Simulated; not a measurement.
Geometry relaxation of C (part 2 of 2)

C (slab, 2 atoms in the cell); DFT PBE+D3(BJ), scalar-relativistic, plane waves, PAW, no spin polarisation; cutoff 420 eV, 12×12×1 k-mesh, Gaussian smearing of 0.02 eV. The structure derives from a Materials Project entry. It belongs to a series of runs on one base structure; here: one layer taken out of the bulk.

Geometry of the input (Å; fractional positions):
```
2.4655  0.0000  0.0000
-1.2327  2.1342  0.0000
0.0000  0.0000  26.0000
C  0.0833  0.1666  0.5000
C  0.4167  0.8334  0.5000
```

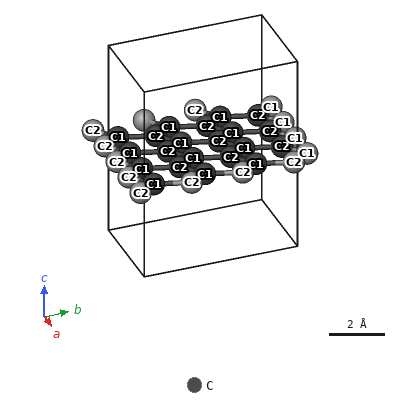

The geometry at step 3 of the log (ball-and-stick view of the 3 × 3 repeat of the cell, with the vacuum cut short, seen slightly off an axis; neighbours outside the cell are drawn fainter; atoms are numbered from 1 in the order of the input).

The program's output, continued
```
SCF iter   1: F=—  HF=-502.058734 eV  |F-HF|=—  |Δ(HF+E_count)|=         —  Δρ=2.65e-3  dr2=7.58e-3  ethr=9.51e-5  ⟨swp⟩=2.4  Hψ=3160  notcnv=0
preconditioner: auto → LDOS  [metal: Δε(μ)=0.018 eV  Ē_g=16.275 eV  σ=0.020 eV  W_gap=0.46  n_scr=14 (ndim 8)  ℏωp=9.0 eV  f_vac=0.833  D(μ)=1.29/eV (n_scr^D=10)  β→1.0]
SCF iter   2: F=—  HF=-502.055590 eV  |F-HF|=—  |Δ(HF+E_count)|=   3.14e-3  Δρ=9.28e-4  dr2=8.53e-4  ethr=9.47e-5  ⟨swp⟩=3.8  Hψ=837  notcnv=0
SCF iter   3: F=—  HF=-502.055477 eV  |F-HF|=—  |Δ(HF+E_count)|=   1.13e-4  Δρ=1.16e-4  dr2=9.09e-6  ethr=1.07e-5  ⟨swp⟩=4.0  Hψ=868  notcnv=0
SCF iter   4: F=—  HF=-502.055513 eV  |F-HF|=—  |Δ(HF+E_count)|=   3.59e-5  Δρ=1.88e-5  dr2=4.72e-7  ethr=1.14e-7  ⟨swp⟩=3.0  Hψ=857  notcnv=0
SCF iter   5: F=—  HF=-502.055516 eV  |F-HF|=—  |Δ(HF+E_count)|=   2.93e-6  Δρ=3.99e-6  dr2=2.37e-8  ethr=5.89e-9  ⟨swp⟩=2.8  Hψ=688  notcnv=0
SCF iter   6: F=—  HF=-502.055516 eV  |F-HF|=—  |Δ(HF+E_count)|=   2.79e-7  Δρ=5.64e-7  dr2=5.20e-10  ethr=2.96e-10  ⟨swp⟩=2.8  Hψ=667  notcnv=0
iter 7 did not close the SCF: its close was put off until two iterations running show no level that it waits for move by more than its bar (scf_convergence_deferred on its scf_iter line)
SCF iter   7: F=-502.055516 eV  HF=-502.055516 eV  |F-HF|=2.62e-10  |Δ(HF+E_count)|=   2.78e-8  Δρ=4.13e-8  dr2=2.26e-12  ethr=1.00e-12  ⟨swp⟩=10.2  Hψ=2950  notcnv=0
iter 8 did not close the SCF: its close was put off until two iterations running show no level that it waits for move by more than its bar (scf_convergence_deferred on its scf_iter line)
SCF iter   8: F=-502.055516 eV  HF=-502.055516 eV  |F-HF|=3.75e-12  |Δ(HF+E_count)|=  2.68e-10  Δρ=2.47e-9  dr2=3.75e-15  ethr=1.00e-12  ⟨swp⟩=6.2  Hψ=1823  notcnv=0
SCF iter   9: F=-502.055516 eV  HF=-502.055516 eV  |F-HF|=3.69e-12  |Δ(HF+E_count)|=  4.55e-13  Δρ=2.39e-10  dr2=3.81e-17  ethr=1.00e-12  ⟨swp⟩=4.0  Hψ=1317  notcnv=0
SCF 6 converged in 9 iterations: F = -502.055516 eV  dr2 = 3.81e-17
relax step   6: F+E_penalty+E_count = -502.05551590 eV  Δ(F+E_penalty+E_count) = -7.015e-5 eV  max|allowed force component| = 3.914e-2 eV/Å  Δτ_max = 0.0002 Å  P = -0.195 N/m  Ω = 137.033 Å³  energy of the carried Pulay correction = -9.389e-5 eV  fix = [c, alpha, beta]  reactions: c +0.000 N/m  (9 SCF iters, accepted)
Crystal: 2 atoms, lattice volume = 137.002 Å³
Basis set: ecut = 420 eV, 2589 PW (Γ), exchange–correlation on 36×36×360 points (8 copies of the dense FFT grid, shifted against one another)
iter 1 solved again at ethr=9.04e-7 eV; its pass at ethr=3.10e-3 eV (dr2=7.23e-5 eV) is discarded
SCF iter   1: F=—  HF=-502.055488 eV  |F-HF|=—  |Δ(HF+E_count)|=         —  Δρ=3.13e-4  dr2=8.56e-5  ethr=9.04e-7  ⟨swp⟩=3.4  Hψ=2837  notcnv=0
preconditioner: auto → none  [insulator: Δε(μ)=0.105 eV  Ē_g=16.180 eV  σ=0.020 eV  W_gap=1.00  n_scr=14 (ndim 8)  ℏωp=9.0 eV  f_vac=0.834  D(μ)=0.00/eV (n_scr^D=0)  ε∞_Penn≈1.3]
SCF iter   2: F=—  HF=-502.055473 eV  |F-HF|=—  |Δ(HF+E_count)|=   1.58e-5  Δρ=1.10e-4  dr2=8.71e-6  ethr=9.04e-7  ⟨swp⟩=2.3  Hψ=518  notcnv=0
SCF iter   3: F=-502.055469 eV  HF=-502.055469 eV  |F-HF|=3.86e-8  |Δ(HF+E_count)|=   3.28e-6  Δρ=1.35e-5  dr2=5.47e-8  ethr=2.50e-9  ⟨swp⟩=13.7  Hψ=3615  notcnv=0
SCF 7 converged in 3 iterations: F = -502.055469 eV  dr2 = 5.47e-8
relax step   7: F+E_penalty+E_count = -502.05546941 eV  Δ(F+E_penalty+E_count) = +4.649e-5 eV  max|allowed force component| = 5.779e-2 eV/Å  Δτ_max = 0.0007 Å  P = -0.140 N/m  Ω = 137.002 Å³  energy of the carried Pulay correction = -8.107e-5 eV  fix = [c, alpha, beta]  (3 SCF iters, dr2 threshold 2.00e-7 eV, rejected (line search))
Crystal: 2 atoms, lattice volume = 136.980 Å³
iter 1 solved again at ethr=3.22e-7 eV; its pass at ethr=3.10e-3 eV (dr2=2.57e-5 eV) is discarded
SCF iter   1: F=—  HF=-502.055581 eV  |F-HF|=—  |Δ(HF+E_count)|=         —  Δρ=1.85e-4  dr2=3.05e-5  ethr=3.22e-7  ⟨swp⟩=3.3  Hψ=2817  notcnv=0
preconditioner: auto → LDOS  [insulator: Δε(μ)=0.065 eV  Ē_g=16.180 eV  σ=0.020 eV  W_gap=0.98  n_scr=14 (ndim 8)  ℏωp=9.0 eV  f_vac=0.834  D(μ)=0.12/eV (n_scr^D=2)  ε∞_Penn≈1.3  β→1.0]
SCF iter   2: F=—  HF=-502.055589 eV  |F-HF|=—  |Δ(HF+E_count)|=   7.82e-6  Δρ=6.39e-5  dr2=4.47e-6  ethr=3.22e-7  ⟨swp⟩=2.0  Hψ=647  notcnv=0
SCF iter   3: F=—  HF=-502.055587 eV  |F-HF|=—  |Δ(HF+E_count)|=   2.18e-6  Δρ=3.44e-6  dr2=5.42e-9  ethr=5.59e-8  ⟨swp⟩=3.0  Hψ=719  notcnv=0
SCF iter   4: F=—  HF=-502.055587 eV  |F-HF|=—  |Δ(HF+E_count)|=   1.89e-7  Δρ=4.67e-7  dr2=2.03e-10  ethr=6.78e-11  ⟨swp⟩=3.3  Hψ=681  notcnv=0
SCF iter   5: F=—  HF=-502.055587 eV  |F-HF|=—  |Δ(HF+E_count)|=  7.25e-11  Δρ=1.00e-7  dr2=9.58e-12  ethr=2.53e-12  ⟨swp⟩=3.0  Hψ=586  notcnv=0
SCF iter   6: F=-502.055587 eV  HF=-502.055587 eV  |F-HF|=2.16e-12  |Δ(HF+E_count)|=  5.68e-12  Δρ=8.10e-9  dr2=5.47e-14  ethr=1.00e-12  ⟨swp⟩=9.6  Hψ=2261  notcnv=0
SCF 8 converged in 6 iterations: F = -502.055587 eV  dr2 = 5.47e-14
relax step   8: F+E_penalty+E_count = -502.05558658 eV  Δ(F+E_penalty+E_count) = -7.068e-5 eV  max|allowed force component| = 1.315e-2 eV/Å  Δτ_max = 0.0002 Å  P = -0.110 N/m  Ω = 136.980 Å³  energy of the carried Pulay correction = -7.209e-5 eV  fix = [c, alpha, beta]  reactions: c +0.000 N/m  (6 SCF iters, accepted)
Crystal: 2 atoms, lattice volume = 136.961 Å³
iter 1 solved again at ethr=7.32e-9 eV; its pass at ethr=3.10e-3 eV (dr2=5.86e-7 eV) is discarded
SCF iter   1: F=—  HF=-502.055582 eV  |F-HF|=—  |Δ(HF+E_count)|=         —  Δρ=2.20e-5  dr2=5.85e-7  ethr=7.32e-9  ⟨swp⟩=3.0  Hψ=2763  notcnv=0
preconditioner: auto → LDOS  [insulator: Δε(μ)=0.070 eV  Ē_g=16.180 eV  σ=0.020 eV  W_gap=0.99  n_scr=14 (ndim 8)  ℏωp=9.0 eV  f_vac=0.834  D(μ)=0.08/eV (n_scr^D=2)  ε∞_Penn≈1.3  β→1.0]
SCF iter   2: F=—  HF=-502.055601 eV  |F-HF|=—  |Δ(HF+E_count)|=   1.95e-5  Δρ=8.64e-6  dr2=1.06e-7  ethr=7.32e-9  ⟨swp⟩=2.0  Hψ=606  notcnv=0
iter 3 did not close the SCF: its close was put off until two iterations running show no level that it waits for move by more than its bar (scf_convergence_deferred on its scf_iter line)
SCF iter   3: F=-502.055601 eV  HF=-502.055601 eV  |F-HF|=9.26e-10  |Δ(HF+E_count)|=   9.98e-9  Δρ=4.52e-7  dr2=1.36e-10  ethr=5.54e-10  ⟨swp⟩=14.2  Hψ=3016  notcnv=0
iter 4 did not close the SCF: its close was put off until two iterations running show no level that it waits for move by more than its bar (scf_convergence_deferred on its scf_iter line)
SCF iter   4: F=-502.055601 eV  HF=-502.055601 eV  |F-HF|=1.03e-11  |Δ(HF+E_count)|=  9.35e-10  Δρ=5.10e-8  dr2=2.46e-12  ethr=1.70e-12  ⟨swp⟩=6.3  Hψ=1937  notcnv=0
SCF iter   5: F=-502.055601 eV  HF=-502.055601 eV  |F-HF|=6.76e-12  |Δ(HF+E_count)|=  1.82e-11  Δρ=6.85e-9  dr2=2.09e-14  ethr=1.00e-12  ⟨swp⟩=6.0  Hψ=1680  notcnv=0
SCF 9 converged in 5 iterations: F = -502.055601 eV  dr2 = 2.09e-14
relax step   9: F+E_penalty+E_count = -502.05560135 eV  Δ(F+E_penalty+E_count) = -1.477e-5 eV  max|allowed force component| = 1.129e-3 eV/Å  Δτ_max = 0.0002 Å  P = -0.080 N/m  Ω = 136.961 Å³  energy of the carried Pulay correction = -6.427e-5 eV  fix = [c, alpha, beta]  reactions: c +0.000 N/m  (5 SCF iters, accepted)
Crystal: 2 atoms, lattice volume = 136.901 Å³
iter 1 solved again at ethr=5.34e-8 eV; its pass at ethr=3.10e-3 eV (dr2=4.27e-6 eV) is discarded
SCF iter   1: F=—  HF=-502.055613 eV  |F-HF|=—  |Δ(HF+E_count)|=         —  Δρ=5.41e-5  dr2=4.30e-6  ethr=5.34e-8  ⟨swp⟩=2.7  Hψ=2682  notcnv=0
preconditioner: auto → LDOS  [insulator: Δε(μ)=0.067 eV  Ē_g=16.186 eV  σ=0.020 eV  W_gap=0.98  n_scr=14 (ndim 8)  ℏωp=9.0 eV  f_vac=0.834  D(μ)=0.10/eV (n_scr^D=2)  ε∞_Penn≈1.3  β→1.0]
SCF iter   2: F=—  HF=-502.055631 eV  |F-HF|=—  |Δ(HF+E_count)|=   1.79e-5  Δρ=2.23e-5  dr2=7.44e-7  ethr=5.34e-8  ⟨swp⟩=2.3  Hψ=674  notcnv=0
iter 3 did not close the SCF: its close was put off until two iterations running show no level that it waits for move by more than its bar (scf_convergence_deferred on its scf_iter line)
SCF iter   3: F=-502.055631 eV  HF=-502.055631 eV  |F-HF|=1.93e-8  |Δ(HF+E_count)|=   2.07e-8  Δρ=9.18e-7  dr2=7.30e-10  ethr=2.50e-10  ⟨swp⟩=12.9  Hψ=3517  notcnv=0
iter 4 did not close the SCF: its close was put off until two iterations running show no level that it waits for move by more than its bar (scf_convergence_deferred on its scf_iter line)
SCF iter   4: F=-502.055631 eV  HF=-502.055631 eV  |F-HF|=5.89e-11  |Δ(HF+E_count)|=   1.94e-8  Δρ=6.88e-8  dr2=3.21e-12  ethr=9.13e-12  ⟨swp⟩=8.1  Hψ=2503  notcnv=0
iter 5 did not close the SCF: its close was put off until two iterations running show no level that it waits for move by more than its bar (scf_convergence_deferred on its scf_iter line)
SCF iter   5: F=-502.055631 eV  HF=-502.055631 eV  |F-HF|=9.66e-13  |Δ(HF+E_count)|=  5.52e-11  Δρ=1.08e-8  dr2=1.04e-13  ethr=1.00e-12  ⟨swp⟩=6.0  Hψ=1655  notcnv=0
SCF iter   6: F=-502.055631 eV  HF=-502.055631 eV  |F-HF|=4.09e-12  |Δ(HF+E_count)|=  1.08e-12  Δρ=7.23e-10  dr2=4.79e-16  ethr=1.00e-12  ⟨swp⟩=5.0  Hψ=1482  notcnv=0
SCF 10 converged in 6 iterations: F = -502.055631 eV  dr2 = 4.79e-16
relax step  10: F+E_penalty+E_count = -502.05563083 eV  Δ(F+E_penalty+E_count) = -2.948e-5 eV  max|allowed force component| = 3.976e-3 eV/Å  Δτ_max = 0.0000 Å  P = +0.016 N/m  Ω = 136.901 Å³  energy of the carried Pulay correction = -3.932e-5 eV  fix = [c, alpha, beta]  reactions: c +0.000 N/m  (6 SCF iters, accepted)
Crystal: 2 atoms, lattice volume = 136.910 Å³
iter 1 solved again at ethr=2.35e-9 eV; its pass at ethr=3.10e-3 eV (dr2=1.88e-7 eV) is discarded
SCF iter   1: F=—  HF=-502.055608 eV  |F-HF|=—  |Δ(HF+E_count)|=         —  Δρ=1.35e-5  dr2=2.05e-7  ethr=2.35e-9  ⟨swp⟩=3.1  Hψ=2782  notcnv=0
preconditioner: auto → LDOS  [insulator: Δε(μ)=0.069 eV  Ē_g=16.181 eV  σ=0.020 eV  W_gap=0.99  n_scr=14 (ndim 8)  ℏωp=9.0 eV  f_vac=0.834  D(μ)=0.08/eV (n_scr^D=2)  ε∞_Penn≈1.3  β→1.0]
SCF iter   2: F=—  HF=-502.055627 eV  |F-HF|=—  |Δ(HF+E_count)|=   1.96e-5  Δρ=5.11e-6  dr2=3.47e-8  ethr=2.35e-9  ⟨swp⟩=2.0  Hψ=605  notcnv=0
iter 3 did not close the SCF: its close was put off until two iterations running show no level that it waits for move by more than its bar (scf_convergence_deferred on its scf_iter line)
SCF iter   3: F=-502.055627 eV  HF=-502.055627 eV  |F-HF|=2.00e-10  |Δ(HF+E_count)|=   1.36e-8  Δρ=2.76e-7  dr2=3.99e-11  ethr=2.04e-11  ⟨swp⟩=10.5  Hψ=3033  notcnv=0
iter 4 did not close the SCF: its close was put off until two iterations running show no level that it waits for move by more than its bar (scf_convergence_deferred on its scf_iter line)
SCF iter   4: F=-502.055627 eV  HF=-502.055627 eV  |F-HF|=1.93e-12  |Δ(HF+E_count)|=  2.01e-10  Δρ=2.66e-8  dr2=6.73e-13  ethr=1.00e-12  ⟨swp⟩=5.3  Hψ=1809  notcnv=0
SCF iter   5: F=-502.055627 eV  HF=-502.055627 eV  |F-HF|=0.00e0  |Δ(HF+E_count)|=  4.55e-13  Δρ=3.52e-9  dr2=7.84e-15  ethr=1.00e-12  ⟨swp⟩=5.2  Hψ=1549  notcnv=0
SCF 11 converged in 5 iterations: F = -502.055627 eV  dr2 = 7.84e-15
relax step  11: F+E_penalty+E_count = -502.05562729 eV  Δ(F+E_penalty+E_count) = +3.540e-6 eV  max|allowed force component| = 4.491e-4 eV/Å  Δτ_max = 0.0000 Å  P = +0.001 N/m  Ω = 136.910 Å³  energy of the carried Pulay correction = -4.327e-5 eV  fix = [c, alpha, beta]  reactions: c +0.000 N/m  (5 SCF iters, accepted)
Initial wavefunctions: pseudopotential atomic-orbital guess (no wavefunctions were taken with the density)
iter 1 solved again at ethr=3.50e-7 eV; its pass at ethr=3.10e-3 eV (dr2=2.80e-5 eV) is discarded
SCF iter   1: F=—  HF=-502.055636 eV  |F-HF|=—  |Δ(HF+E_count)|=         —  Δρ=2.90e-6  dr2=1.23e-9  ethr=3.50e-7  ⟨swp⟩=4.9  Hψ=5033  notcnv=0
eigensolver tolerance schedule: the retry pair's looser diagonalisation over-reported the residual by 22761.83 of it (diagonalisation noise at an unbounded share of the residual, at the tolerance the schedule requests for it); recorded, not acted on — ethr = c·dr2/N_el stays at c = 1.0e-1
preconditioner: auto → LDOS  [insulator: Δε(μ)=0.069 eV  Ē_g=16.172 eV  σ=0.020 eV  W_gap=0.98  n_scr=14 (ndim 8)  ℏωp=9.0 eV  f_vac=0.834  D(μ)=0.08/eV (n_scr^D=2)  ε∞_Penn≈1.3  β→1.0]
SCF iter   2: F=—  HF=-502.055658 eV  |F-HF|=—  |Δ(HF+E_count)|=   2.28e-5  Δρ=5.48e-7  dr2=1.99e-10  ethr=1.54e-11  ⟨swp⟩=4.8  Hψ=1012  notcnv=0
SCF iter   3: F=—  HF=-502.055658 eV  |F-HF|=—  |Δ(HF+E_count)|=   1.43e-8  Δρ=1.02e-7  dr2=5.74e-12  ethr=2.49e-12  ⟨swp⟩=2.4  Hψ=541  notcnv=0
SCF iter   4: F=-502.055658 eV  HF=-502.055658 eV  |F-HF|=5.78e-11  |Δ(HF+E_count)|=   1.42e-8  Δρ=1.17e-8  dr2=7.58e-14  ethr=1.00e-12  ⟨swp⟩=11.4  Hψ=2411  notcnv=0
SCF 12 converged in 4 iterations: F = -502.055658 eV  dr2 = 7.58e-14
relax step  12: F+E_penalty+E_count = -502.05565834 eV  Δ(F+E_penalty+E_count) = -3.104e-5 eV  max|allowed force component| = 3.477e-4 eV/Å  Δτ_max = 0.0000 Å  P = +0.002 N/m  Ω = 136.910 Å³  fix = [c, alpha, beta]  reactions: c +0.000 N/m  stress off target by 3.90e-3 N/m on what of the cell is left free  SCF on the basis re-selected at this cell (its energy is not comparable with the rows above)  (4 SCF iters)
basis re-selected at this cell: Δ(F+E_penalty+E_count) = -3.104e-5 eV, ΔP = +0.002 N/m vs the last step (what re-selecting the basis moved, of the pressure what is left beyond the Pulay correction that the steps carried, after the strain that the cell walked since its last selection, with what the two solves' SCF thresholds leave and, on support functions, any second-order correction that the steps lacked; it is no measure of the basis error at this ecutwfc). This SCF's stress stands 3.90e-3 N/m from its target on what of the cell is left free (relax.cell.stress_2d_tol is 2.00e-2 N/m) and its largest allowed force component is 3.48e-4 eV/Å (relax.f_tol is 5.00e-3 eV/Å): within both
SCF converged after 4 iterations
Free energy (F): -502.055658 eV
Harris-Foulkes:  -502.055658 eV  (|F-HF|=5.78e-11)
Internal energy: -502.055642 eV  (E = F + TS)
E sigma→0 (E₀):  -502.055650 eV
Entropy (-TS):   -0.000016 eV (-0.008 meV/atom)
Fermi energy:    -4.243915 eV
--- Per-component energies (eV) ---
  E_band       = -107.153411
  E_kinetic    = 181.656007
  E_local      = -6748.063939  (includes V_loc(G=0)·N_el)
  E_nonlocal   = 54.580971
  E_hartree    = 3268.511265
  E_xc         = -95.926487
  E_vxc        = -118.748639  (∫ρ·V_xc dr)
  E_paw        = -198.682402  (= ΣΔE_a)
  E_vpaw       = -13.600364  (= ΣTr[D̂ρ^β])
  E_aug_tail   = 0.000015  (compensation charges beyond the density's cutoff)
  E_ewald      = 3036.046047
  E_disp       = -0.177119  (pairwise vdW)
  E_smearing   = -0.000016  (= −TS)
  E_closure    = 0.000000  (closes the sum)
  Σ components = -502.055658   (vs F -502.055658, Δ=0.00e0)
--- Forces (eV/Å), atoms counted from 1 ---
  atom   1  C      0.00000000    -0.00034771     0.00000000
  atom   2  C      0.00000000     0.00034771     0.00000000
  max |Σ_I F_I| component: 5.42e-20 eV/Å
--- 2D stress c σ (N/m, compression-positive) ---
        0.003897       0.000000       0.000000
        0.000000       0.000461       0.000000
        0.000000       0.000000       0.000000
  P = ½ c Tr σ = 0.0022 N/m
--- Band table (eV; the first three rows and the last of 43) ---
  k-point 0: bands = ["-23.7684", "-11.8663", "-7.3227", "-7.2619", "-0.9839 (-0.9840°)", "-0.2162 (-0.2248°)", "0.3731", "0.5706"]
  k-point 1: bands = ["-23.6041", "-11.6695", "-7.9667", "-7.6072", "-0.7605 (-0.7606°)", "0.0103 (0.0020°)", "0.6018", "0.7986"]
  k-point 2: bands = ["-23.1131", "-11.0841", "-9.5924", "-8.4139", "-0.0907 (-0.0907°)", "0.6889 (0.6812°)", "1.2881", "1.4821"]
  k-point 42: bands = ["-19.5008", "-14.7546", "-13.2332", "-7.0036", "-1.4038", "4.9611 (4.9611°)", "5.6254", "6.5101"]
  ° read free of the cell's end (the report's vacuum.weakly_bound_levels)
--- Relaxed structure (11 steps of the walk, 9 accepted, 1 SCFs on fresh bases) ---
  F+E_penalty+E_count = -502.05565834 eV   max|allowed force component| = 3.477e-4 eV/Å   (the final SCF, on the basis selected at the relaxed cell)
  cell:  # Å, volume = 136.9103 Å³
    - [2.469218710423071, 0.0, 0.0]
    - [-1.2346093552115356, 2.132569038105933, 0.0]
    - [0.0, 0.0, 26.0]
  atoms:
    - { symbol: C, position: [0.08364513235671922, 0.16729026471343839, 0.49999999999999994] }
    - { symbol: C, position: [0.41635486764328067, 0.8327097352865613, 0.49999999999999994] }
```

Trajectory as extended XYZ (Å, eV, eV/Å), 12 frames, from step=1 to step=12
```
2
Lattice="2.4655 0.0000 0.0000 -1.2327 2.1342 0.0000 0.0000 0.0000 26.0000" Properties=species:S:1:pos:R:3:forces:R:3 step=1 energy=-502.05548
C     0.0000    0.3556   13.0000    0.0000   0.0222   0.0000
C     0.0000    1.7786   13.0000    0.0000  -0.0222   0.0000
2
Lattice="2.4659 0.0000 0.0000 -1.2329 2.1349 0.0000 0.0000 0.0000 26.0000" Properties=species:S:1:pos:R:3:forces:R:3 step=2 energy=-502.05547
C     0.0000    0.3558   13.0000    0.0000   0.0154   0.0000
C     0.0000    1.7790   13.0000    0.0000  -0.0154   0.0000
2
Lattice="2.4663 0.0000 0.0000 -1.2332 2.1351 0.0000 0.0000 0.0000 26.0000" Properties=species:S:1:pos:R:3:forces:R:3 step=3 energy=-502.05546
C     0.0000    0.3560   13.0000    0.0000   0.0201   0.0000
C     0.0000    1.7791   13.0000    0.0000  -0.0201   0.0000
2
Lattice="2.4681 0.0000 0.0000 -1.2340 2.1355 0.0000 0.0000 0.0000 26.0000" Properties=species:S:1:pos:R:3:forces:R:3 step=4 energy=-502.05545
C     0.0000    0.3567   13.0000    0.0000   0.0381   0.0000
C     0.0000    1.7788   13.0000    0.0000  -0.0381   0.0000
2
Lattice="2.4969 0.0000 0.0000 -1.2485 2.1384 0.0000 0.0000 0.0000 26.0000" Properties=species:S:1:pos:R:3:forces:R:3 step=5 energy=-502.03591 accepted=F
C     0.0000    0.3667   13.0000    0.0000  -1.0745   0.0000
C     0.0000    1.7717   13.0000    0.0000   1.0745   0.0000
2
Lattice="2.4693 0.0000 0.0000 -1.2347 2.1344 0.0000 0.0000 0.0000 26.0000" Properties=species:S:1:pos:R:3:forces:R:3 step=6 energy=-502.05552
C     0.0000    0.3567   13.0000    0.0000   0.0391   0.0000
C     0.0000    1.7777   13.0000    0.0000  -0.0391   0.0000
2
Lattice="2.4722 0.0000 0.0000 -1.2361 2.1314 0.0000 0.0000 0.0000 26.0000" Properties=species:S:1:pos:R:3:forces:R:3 step=7 energy=-502.05547 accepted=F
C     0.0000    0.3569   13.0000    0.0000  -0.0578   0.0000
C     0.0000    1.7745   13.0000    0.0000   0.0578   0.0000
2
Lattice="2.4701 0.0000 0.0000 -1.2351 2.1329 0.0000 0.0000 0.0000 26.0000" Properties=species:S:1:pos:R:3:forces:R:3 step=8 energy=-502.05559
C     0.0000    0.3567   13.0000    0.0000   0.0132   0.0000
C     0.0000    1.7762   13.0000    0.0000  -0.0132   0.0000
2
Lattice="2.4697 0.0000 0.0000 -1.2349 2.1329 0.0000 0.0000 0.0000 26.0000" Properties=species:S:1:pos:R:3:forces:R:3 step=9 energy=-502.05560
C     0.0000    0.3568   13.0000    0.0000  -0.0011   0.0000
C     0.0000    1.7761   13.0000    0.0000   0.0011   0.0000
2
Lattice="2.4691 0.0000 0.0000 -1.2345 2.1326 0.0000 0.0000 0.0000 26.0000" Properties=species:S:1:pos:R:3:forces:R:3 step=10 energy=-502.05563
C     0.0000    0.3567   13.0000    0.0000   0.0040   0.0000
C     0.0000    1.7758   13.0000    0.0000  -0.0040   0.0000
2
Lattice="2.4692 0.0000 0.0000 -1.2346 2.1326 0.0000 0.0000 0.0000 26.0000" Properties=species:S:1:pos:R:3:forces:R:3 step=11 energy=-502.05563
C     0.0000    0.3568   13.0000    0.0000  -0.0004   0.0000
C     0.0000    1.7758   13.0000    0.0000   0.0004   0.0000
2
Lattice="2.4692 0.0000 0.0000 -1.2346 2.1326 0.0000 0.0000 0.0000 26.0000" Properties=species:S:1:pos:R:3:forces:R:3 step=12 energy=-502.05566
C     0.0000    0.3568   13.0000    0.0000  -0.0003   0.0000
C     0.0000    1.7758   13.0000    0.0000   0.0003   0.0000
```

Results in brief

- outcome: converged
- electrons treated: 8
- free energy: −502.0557 eV
- vacuum level above the Fermi level, top face: 4.24 eV
- vacuum level above the Fermi level, bottom face: 4.24 eV
- Fermi energy: −4.244 eV
- gap on the k-point mesh: 0.07 eV
- final volume: 136.91 Å³
- vacuum level above the Fermi level (upper face): 4.24 eV
- largest force (length of the vector) at the end: under 0.001 eV/Å
- hardware: 1 thread of an x86-64 CPU, shared host
- wall time: 30 s
- peak memory: 0.42 GiB
